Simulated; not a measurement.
HfO₂: geometry relaxation (part 4 of 4)

The same run, continued: HfO₂ (27 atoms in the cell); DFT PBEsol, scalar-relativistic, plane waves, PAW, no spin polarisation; cutoff 420 eV, 1×1×4 k-mesh, Gaussian smearing of 0.05 eV. The structure derives from an entry of the Crystallography Open Database. It belongs to a series of runs on one base structure; here: wire along [1 1 1], 27 atoms a period.

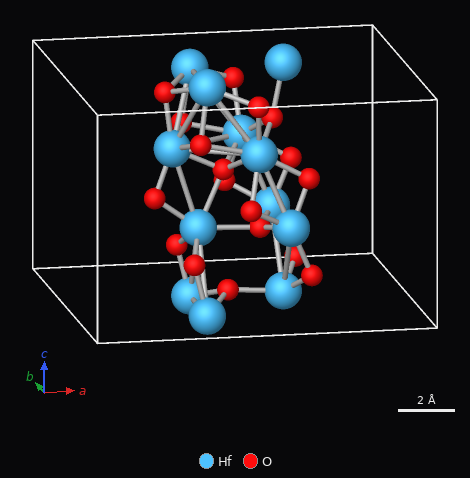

Figure 1. The geometry at step 15 of the log (ball-and-stick view of the cell of the calculation, with the vacuum cut short, seen slightly off an axis).

**Trajectory as extended XYZ, continued**
```
27
Lattice="14.1000 0.0000 0.0000 0.0000 12.9000 0.0000 0.0000 0.0000 8.4507" Properties=species:S:1:pos:R:3:forces:R:3 step=10 energy=-150509.64781 pressure_GPa=0.02
Hf    8.9973    6.4500    0.1958   -0.0336   0.0000   0.0133
Hf    4.9229    6.4500    5.6517   -0.0065   0.0000   0.0302
O     6.7948    6.4500    4.8059    0.0072   0.0000  -0.0012
O     9.7299    8.0059    1.0950   -0.0094   0.0009   0.0140
O     7.3207    3.9654    3.7936    0.0045   0.0039   0.0157
O     5.6010    8.2647    6.1661    0.0302   0.0000  -0.0339
Hf    5.8703    6.4500    2.6806   -0.0266   0.0000  -0.0306
O     8.1291    6.4500    2.6142    0.0142   0.0000  -0.0385
O     4.6485    6.4500    7.7471    0.0190   0.0000  -0.0160
O     9.7299    4.8941    1.0950   -0.0094  -0.0009   0.0140
O     7.3207    8.9346    3.7936    0.0045  -0.0039   0.0157
O     5.6010    4.6353    6.1661    0.0302   0.0000  -0.0339
Hf    5.8895    4.8263   -0.2182   -0.0311   0.0297   0.0383
Hf    8.9162    4.6087    2.9417    0.0151   0.0010  -0.0200
Hf    7.7814    8.1453    5.6890   -0.0521   0.0022   0.0201
O     5.4129    8.0898    1.6832    0.0027  -0.0070   0.0244
O     9.6066    8.1463    4.7066    0.0057   0.0057   0.0056
O     7.6271    4.0937    7.6035    0.0286  -0.0140  -0.0323
O     6.9688    6.4500    0.3287    0.0506   0.0000   0.0014
Hf    5.8895    8.0737   -0.2182   -0.0311  -0.0297   0.0383
Hf    8.9162    8.2913    2.9417    0.0151  -0.0010  -0.0200
Hf    7.7814    4.7547    5.6890   -0.0521  -0.0022   0.0201
O     5.4129    4.8102    1.6832    0.0027   0.0070   0.0244
O     9.6066    4.7537    4.7066    0.0057  -0.0057   0.0056
O     7.6271    8.8063    7.6035    0.0286   0.0140  -0.0323
O     4.2760    6.4500    3.8350    0.0009   0.0000  -0.0015
O     8.6049    6.4500    6.6290   -0.0134   0.0000  -0.0207
27
Lattice="14.1000 0.0000 0.0000 0.0000 12.9000 0.0000 0.0000 0.0000 8.4428" Properties=species:S:1:pos:R:3:forces:R:3 step=12 energy=-150509.65040 pressure_GPa=0.03
Hf    8.9923    6.4500    0.2059    0.0040   0.0000  -0.0101
Hf    4.9233    6.4500    5.6416    0.0008   0.0000   0.0023
O     6.7958    6.4500    4.7905   -0.0241   0.0000   0.0016
O     9.7347    8.0078    1.0937   -0.0014  -0.0003   0.0065
O     7.3285    3.9627    3.7888    0.0040   0.0007  -0.0098
O     5.6037    8.2634    6.1541    0.0069  -0.0015   0.0034
Hf    5.8712    6.4500    2.6737   -0.0009   0.0000  -0.0036
O     8.1376    6.4500    2.5989    0.0042   0.0000  -0.0052
O     4.6468    6.4500    7.7361    0.0038   0.0000  -0.0049
O     9.7347    4.8922    1.0937   -0.0014   0.0003   0.0065
O     7.3285    8.9373    3.7888    0.0040  -0.0007  -0.0098
O     5.6037    4.6366    6.1541    0.0069   0.0015   0.0034
Hf    5.8853    4.8269   -0.2165    0.0046  -0.0049  -0.0017
Hf    8.9253    4.6094    2.9421    0.0006  -0.0116   0.0014
Hf    7.7767    8.1462    5.6845    0.0053  -0.0017   0.0207
O     5.4092    8.0931    1.6840   -0.0041   0.0029   0.0062
O     9.6089    8.1416    4.7094   -0.0056   0.0003  -0.0094
O     7.6220    4.0895    7.5975   -0.0044   0.0002  -0.0011
O     6.9626    6.4500    0.3366    0.0067   0.0000  -0.0111
Hf    5.8853    8.0731   -0.2165    0.0046   0.0049  -0.0017
Hf    8.9253    8.2906    2.9421    0.0006   0.0116   0.0014
Hf    7.7767    4.7538    5.6845    0.0053   0.0017   0.0207
O     5.4092    4.8069    1.6840   -0.0041  -0.0029   0.0062
O     9.6089    4.7584    4.7094   -0.0056  -0.0003  -0.0094
O     7.6220    8.8105    7.5975   -0.0044  -0.0002  -0.0011
O     4.2749    6.4500    3.8264    0.0029   0.0000  -0.0056
O     8.5900    6.4500    6.6291   -0.0093   0.0000   0.0043
27
Lattice="14.1000 0.0000 0.0000 0.0000 12.9000 0.0000 0.0000 0.0000 8.4421" Properties=species:S:1:pos:R:3:forces:R:3 step=15 energy=-150509.61022 pressure_GPa=-0.03
Hf    8.9936    6.4500    0.2067    0.0004   0.0000   0.0021
Hf    4.9229    6.4500    5.6414    0.0026   0.0000  -0.0013
O     6.7942    6.4500    4.7894   -0.0047   0.0000   0.0026
O     9.7359    8.0080    1.0940   -0.0002   0.0000  -0.0005
O     7.3278    3.9636    3.7874   -0.0005  -0.0015   0.0004
O     5.6045    8.2631    6.1541    0.0008  -0.0003   0.0008
Hf    5.8711    6.4500    2.6739    0.0012   0.0000   0.0009
O     8.1388    6.4500    2.5968    0.0005   0.0000  -0.0009
O     4.6473    6.4500    7.7356   -0.0002   0.0000   0.0008
O     9.7359    4.8920    1.0940   -0.0002   0.0000  -0.0005
O     7.3278    8.9364    3.7874   -0.0005   0.0015   0.0004
O     5.6045    4.6369    6.1541    0.0008   0.0003   0.0008
Hf    5.8858    4.8267   -0.2160    0.0013   0.0003   0.0008
Hf    8.9252    4.6085    2.9417    0.0006   0.0000  -0.0016
Hf    7.7765    8.1461    5.6848   -0.0001   0.0003   0.0028
O     5.4090    8.0933    1.6844    0.0007  -0.0018  -0.0021
O     9.6081    8.1419    4.7089   -0.0010   0.0002  -0.0003
O     7.6219    4.0880    7.5970   -0.0013   0.0001  -0.0018
O     6.9637    6.4500    0.3344   -0.0027   0.0000   0.0022
Hf    5.8858    8.0733   -0.2160    0.0013  -0.0003   0.0008
Hf    8.9252    8.2915    2.9417    0.0006   0.0000  -0.0016
Hf    7.7765    4.7539    5.6848   -0.0001  -0.0003   0.0028
O     5.4090    4.8067    1.6844    0.0007   0.0018  -0.0021
O     9.6081    4.7581    4.7089   -0.0010  -0.0002  -0.0003
O     7.6219    8.8120    7.5970   -0.0013  -0.0001  -0.0018
O     4.2745    6.4500    3.8259    0.0008   0.0000  -0.0004
O     8.5878    6.4500    6.6293    0.0014   0.0000  -0.0029
27
Lattice="14.1000 0.0000 0.0000 0.0000 12.9000 0.0000 0.0000 0.0000 8.4166" Properties=species:S:1:pos:R:3:forces:R:3 step=17 energy=-150509.61181 pressure_GPa=-0.00
Hf    8.9897    6.4500    0.2158    0.0033   0.0000  -0.0033
Hf    4.9208    6.4500    5.6210   -0.0076   0.0000  -0.0170
O     6.7935    6.4500    4.7667   -0.0135   0.0000   0.0059
O     9.7464    8.0104    1.0857    0.0002  -0.0027  -0.0004
O     7.3324    3.9647    3.7681    0.0097  -0.0020   0.0050
O     5.6030    8.2636    6.1309    0.0022   0.0034  -0.0010
Hf    5.8750    6.4500    2.6612    0.0094   0.0000   0.0136
O     8.1551    6.4500    2.5809   -0.0109   0.0000  -0.0088
O     4.6414    6.4500    7.7125    0.0036   0.0000   0.0052
O     9.7464    4.8896    1.0857    0.0002   0.0027  -0.0004
O     7.3324    8.9353    3.7681    0.0097   0.0020   0.0050
O     5.6030    4.6364    6.1309    0.0022  -0.0034  -0.0010
Hf    5.8798    4.8249   -0.2132   -0.0047   0.0051  -0.0024
Hf    8.9356    4.6053    2.9322    0.0018  -0.0036  -0.0012
Hf    7.7742    8.1469    5.6685   -0.0028   0.0060  -0.0020
O     5.4027    8.0991    1.6845   -0.0030  -0.0004  -0.0035
O     9.6109    8.1448    4.7024   -0.0045   0.0010   0.0035
O     7.6172    4.0862    7.5795    0.0008  -0.0015  -0.0003
O     6.9546    6.4500    0.3431   -0.0008   0.0000   0.0063
Hf    5.8798    8.0751   -0.2132   -0.0047  -0.0051  -0.0024
Hf    8.9356    8.2947    2.9322    0.0018   0.0036  -0.0012
Hf    7.7742    4.7531    5.6685   -0.0028  -0.0060  -0.0020
O     5.4027    4.8009    1.6845   -0.0030   0.0004  -0.0035
O     9.6109    4.7552    4.7024   -0.0045  -0.0010   0.0035
O     7.6172    8.8138    7.5795    0.0008   0.0015  -0.0003
O     4.2728    6.4500    3.8067    0.0054   0.0000   0.0032
O     8.5756    6.4500    6.6137    0.0117   0.0000  -0.0004
```

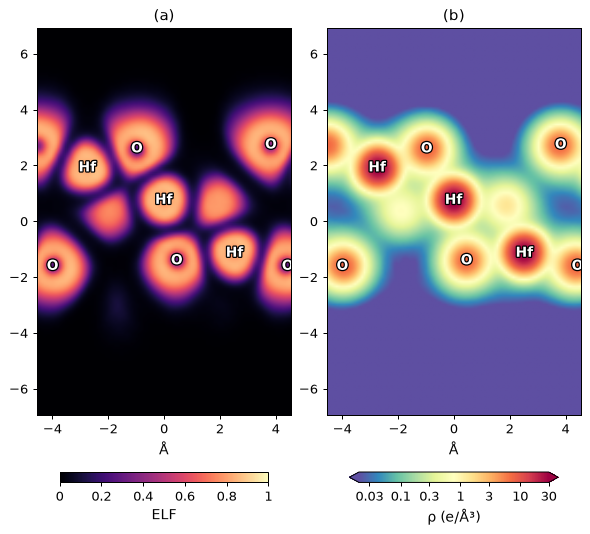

Figure 2. (a) ELF; (b) valence electron density on the (010) plane of the calculation cell, a cut from vacuum to vacuum. Hf–O (1.90 Å): the density is about 1.3 e/Å³ at the midpoint, with its minimum of 1.2 e/Å³ about 1.0 Å from Hf; the ELF peaks at about 0.80 in the valence shell of O, 0.5 Å from its nucleus, and drops to about 0.25 between the two atoms. Hf–Hf (2.98 Å): the density is about 0.29 e/Å³ at the midpoint; the ELF is about 0.15 at the midpoint. Hf–O (1.96 Å): ρ at the midpoint is about 1.1 e/Å³; the ELF peaks at about 0.80 in the valence shell of O, 0.5 Å from its nucleus, and drops to about 0.25 between the two atoms. Hf–O (2.08 Å): the density is about 0.8 e/Å³ at the midpoint; the ELF peaks at about 0.80 in the valence shell of O, 0.6 Å from its nucleus, and drops to about 0.20 between the two atoms. Hf–O (2.10 Å): the density is about 0.76 e/Å³ at the midpoint; the ELF peaks at about 0.80 in the valence shell of O, 0.6 Å from its nucleus, and drops to about 0.20 between the two atoms. The density dies away to nearly zero in the vacuum. The strong features right at Hf lie inside the PAW spheres (semicore, d or f shells) and say nothing about bonding. The fields are those of the smooth PAW valence density.

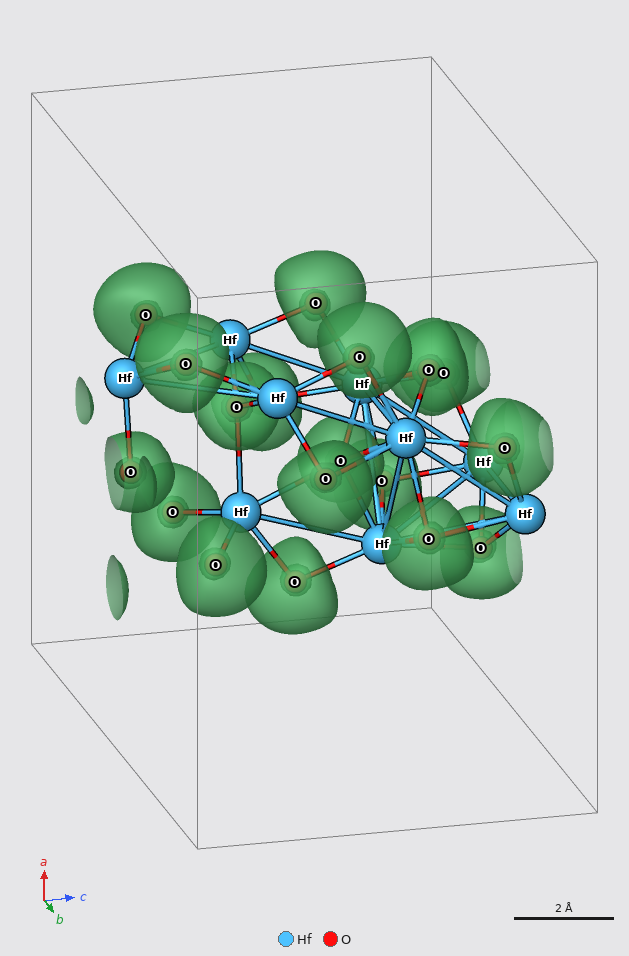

Figure 3. Isosurface of the ELF at 0.65 (green), seen from the side, at a tilt. Only the valence region is drawn (cores and ρ < 0.01 e/Å³ removed). Sticks mark near contacts. Values along some short contacts: Hf–O (1.90 Å): the ELF peaks at about 0.80 in the valence shell of O, 0.5 Å from its nucleus, and drops to about 0.25 between the two atoms. Hf–Hf (2.98 Å): the ELF is about 0.15 at the midpoint.

The run was set up as follows.

**Input**
```yaml
crystal:
  lattice:
    - [14.1, 0.0, 0.0]
    - [0.0, 12.9, 0.0]
    - [0.0, 0.0, 8.7363021697]
  atoms:
    - { symbol: Hf, position: [0.6095301154, 0.5, 0.0] }
    - { symbol: Hf, position: [0.3174498077, 0.5, 0.6666666667] }
    - { symbol: O, position: [0.4634899615, 0.5, 0.5833333333] }
    - { symbol: O, position: [0.6825501923, 0.6382395514, 0.0833333333] }
    - { symbol: O, position: [0.5365100385, 0.3617604486, 0.4166666667] }
    - { symbol: O, position: [0.3904698846, 0.6382395514, 0.75] }
    - { symbol: Hf, position: [0.4634899615, 0.5, 0.3333333333] }
    - { symbol: O, position: [0.6095301154, 0.5, 0.25] }
    - { symbol: O, position: [0.3174498077, 0.5, 0.9166666667] }
    - { symbol: O, position: [0.6825501923, 0.3617604486, 0.0833333333] }
    - { symbol: O, position: [0.5365100385, 0.6382395514, 0.4166666667] }
    - { symbol: O, position: [0.3904698846, 0.3617604486, 0.75] }
    - { symbol: Hf, position: [0.3904698846, 0.3617604486, 0.0] }
    - { symbol: Hf, position: [0.6825501923, 0.3617604486, 0.3333333333] }
    - { symbol: Hf, position: [0.5365100385, 0.6382395514, 0.6666666667] }
    - { symbol: O, position: [0.3904698846, 0.6382395514, 0.25] }
    - { symbol: O, position: [0.6825501923, 0.6382395514, 0.5833333333] }
    - { symbol: O, position: [0.5365100385, 0.3617604486, 0.9166666667] }
    - { symbol: O, position: [0.4634899615, 0.5, 0.0833333333] }
    - { symbol: Hf, position: [0.3904698846, 0.6382395514, 0.0] }
    - { symbol: Hf, position: [0.6825501923, 0.6382395514, 0.3333333333] }
    - { symbol: Hf, position: [0.5365100385, 0.3617604486, 0.6666666667] }
    - { symbol: O, position: [0.3904698846, 0.3617604486, 0.25] }
    - { symbol: O, position: [0.6825501923, 0.3617604486, 0.5833333333] }
    - { symbol: O, position: [0.5365100385, 0.6382395514, 0.9166666667] }
    - { symbol: O, position: [0.3174498077, 0.5, 0.4166666667] }
    - { symbol: O, position: [0.6095301154, 0.5, 0.75] }
basis:
  ecutwfc: 420
kpoints:
  mp_grid: { grid: [1, 1, 4] }
hamiltonian:
  xc: pbesol
scf:
  occupations: { method: gaussian, width: 0.05 }
output:
  forces: true
  stress: true
  eigenvalues: true
  populations: true
  write_density: true
  write_potential: true
  elf: true
  volumetric_format: npy
relax:
  adjacent_minimum: "off"
  f_tol: 0.02
  max_steps: 45
  cell: { fix: [a, b, alpha, beta, gamma], stress_tol: 0.03 }
```

Run as:
```bash
dft run input.yaml --threads 4 --pin off --max-ram 11264MiB --backend cpu --events-out ev --progress --plain --runs-dir out
```

**Key numbers**

| quantity | value |
| --- | --- |
| outcome | converged |
| electrons treated | 342 |
| free energy | −150509.6118 eV |
| Fermi energy | −0.415 eV |
| gap on the k-point mesh | 3.50 eV |
| final volume | 1530.89 Å³ |
| largest force (length of the vector) at the end | 0.019 eV/Å |
| hardware | 4 threads of Intel Xeon @ 2.90GHz (Ice Lake), 192 GiB of memory available, shared host |
| wall time | 7.9 min (CPU time 30 min) |
| peak memory | 3.5 GiB |

**Remarks**

The program warns: the exchange-correlation potential is rough where the density is thin. Spin–orbit coupling is left out, which matters for Hf.
